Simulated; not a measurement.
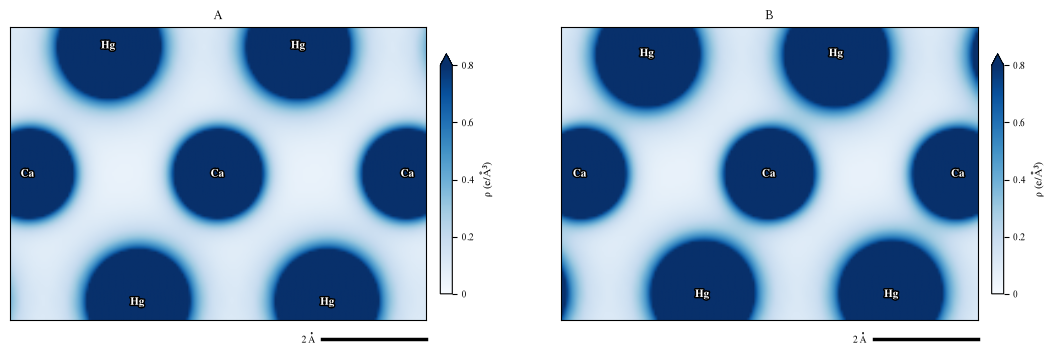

CaHg. The valence pseudo-density of two cells that differ in size and shape, on the (101̄) plane of each (indices in the axes of the calculation cell), at one length scale and on one colour scale: A has 24.4 Å³ an atom and B 23.4.

These are results of DFT LDA, scalar-relativistic, plane waves, PAW, not measurements.

In a PAW calculation such maps are meaningful between the atoms, not at the nuclei.

The larger cell:

```
Ca Hg
1.0
     3.65892   -0.14400   -0.14400
    -0.14400    3.65892   -0.14400
    -0.14400   -0.14400    3.65892
Ca Hg
1 1
Direct
  0.00000 0.00000 0.00000
  0.50000 0.50000 0.50000
```

The smaller cell: a = 3.648 Å, b = 3.648 Å, c = 3.648 Å, α = 98.41°, β = 98.41°, γ = 98.41°.

**What changes from the larger cell to the smaller?**

From the larger cell to the smaller, the shortest Ca–Hg contact goes from 2.92 to 2.66 Å, and the density at its midpoint from 0.2 to 0.31 e/Å³; the pressure goes from 1.1 to 7 GPa.

Of two timed runs behind this (LDA single point; inputs of 2 atoms), the shorter took 25 s of wall time and the longer 32 s, on one thread of Arm Neoverse N1. The hosts were shared, and the program was a development build.
